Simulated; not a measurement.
# LaNi2B2C: what the fields show

```
CELL_PARAMETERS angstrom
3.78618 3.78618 0.00000
1.89309 1.89309 4.92755
7.57237 -3.78618 0.00000
ATOMIC_POSITIONS crystal
B 0.65157 0.69687 0.00000
B 0.98490 0.69687 0.33333
B 0.31823 0.69687 0.66667
B 0.34843 0.30313 0.00000
B 0.68177 0.30313 0.33333
B 0.01510 0.30313 0.66667
C 0.50000 0.00000 0.00000
C 0.83333 0.00000 0.33333
C 0.16667 0.00000 0.66667
La 0.00000 0.00000 0.00000
La 0.33333 0.00000 0.33333
La 0.66667 0.00000 0.66667
Ni 0.08333 0.50000 0.83333
Ni 0.41667 0.50000 0.16667
Ni 0.75000 0.50000 0.50000
Ni 0.91667 0.50000 0.16667
Ni 0.25000 0.50000 0.50000
Ni 0.58333 0.50000 0.83333
```

Space group I4/mmm; a cell that goes back to a database of computed crystals (as listed there, or changed since), not necessarily the ambient phase; computed without spin polarisation.

These are results of an electronic-structure code, DFT PBE, scalar-relativistic, plane waves, PAW, not measurements.

In a PAW calculation such maps are meaningful between the atoms, not at the nuclei.

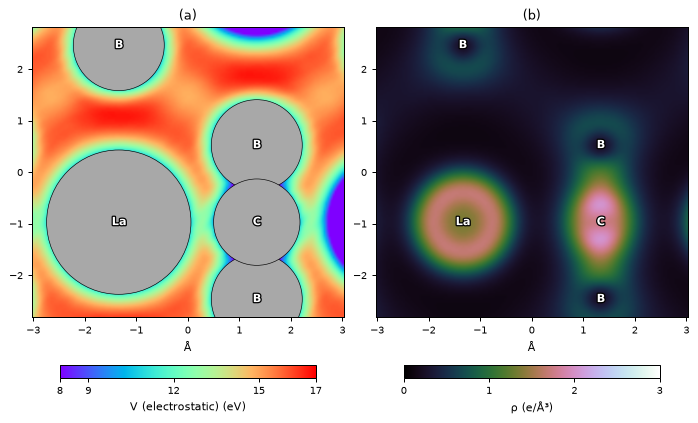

Figure 1. (a) electrostatic potential (local pseudopotential plus Hartree) felt by an electron; (b) valence electron density on the (001) plane of the calculation cell. Grey discs cover the atomic cores in the potential map.

**What does the map show?**

- The plane passes through B, C and La nuclei.
- B–C (1.49 Å): the density is about 1.5 e/Å³ at the midpoint.
- La–C (2.68 Å): ρ is about 0.3 e/Å³ halfway.
- La–B (3.07 Å): ρ at the midpoint is about 0.18 e/Å³.
- La–B (3.43 Å): ρ at the midpoint is about 0.12 e/Å³.
- Between the atoms the lowest density in this plane is 0.12 e/Å³.
- Outside the cores the potential energy rises away from the atoms and is highest about 1.4 Å from the nearest atoms; its zero is arbitrary.

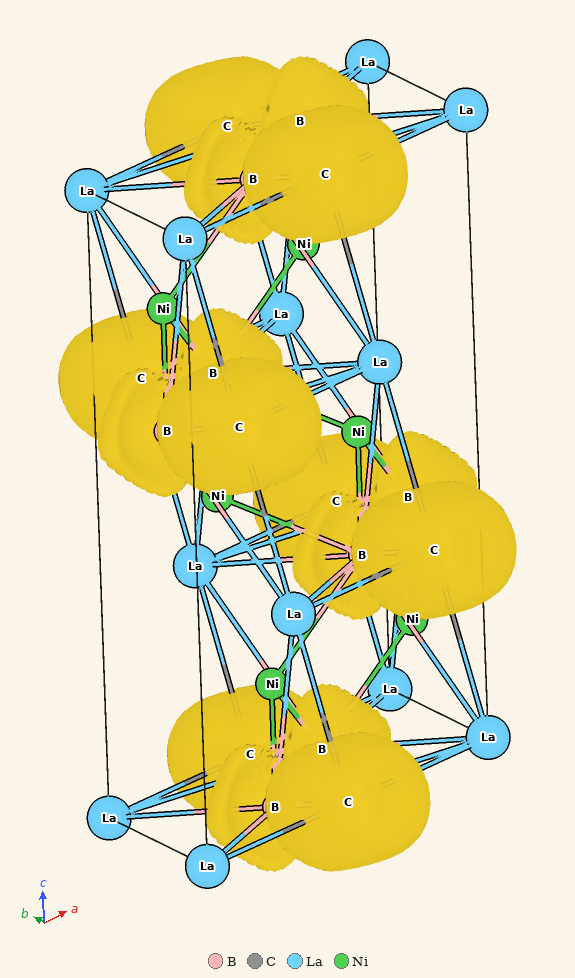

Figure 2. Isosurface of the ELF at 0.65 (yellow), seen slightly off an axis. Only the valence region is drawn (cores and ρ < 0.01 e/Å³ removed). Sticks mark near contacts.

**Where are the electrons localised?**

The surface consists of three regions on C in which the atom's valence shell and bonds are merged and six regions wrapped around B (the valence shell of each), counted in one cell of 18 atoms. Regions shared between cells count once. Along the contacts the grid gives the following. B–C (1.49 Å): the ELF peaks at about 0.90 between the atoms. Ni–B (2.13 Å): the ELF peaks at about 0.70 in the valence shell of B, 0.7 Å from its nucleus, and is about 0.35 at the midpoint.

**Metal or insulator at this level of theory?**

It is gapless in this calculation (a metal or semimetal).

Time and hardware: the PBE single point behind this (18 atoms in its input) took 9.4 s of wall time on 8 threads of Arm Neoverse V1, with a peak memory of 1.5 GiB. Launch command: `dft run input.yaml --threads 8 --pin off --max-ram 14336MiB --backend cpu --events-out ev --progress --plain --runs-dir out`. The host was shared, so the time is rough. The program was a development build.
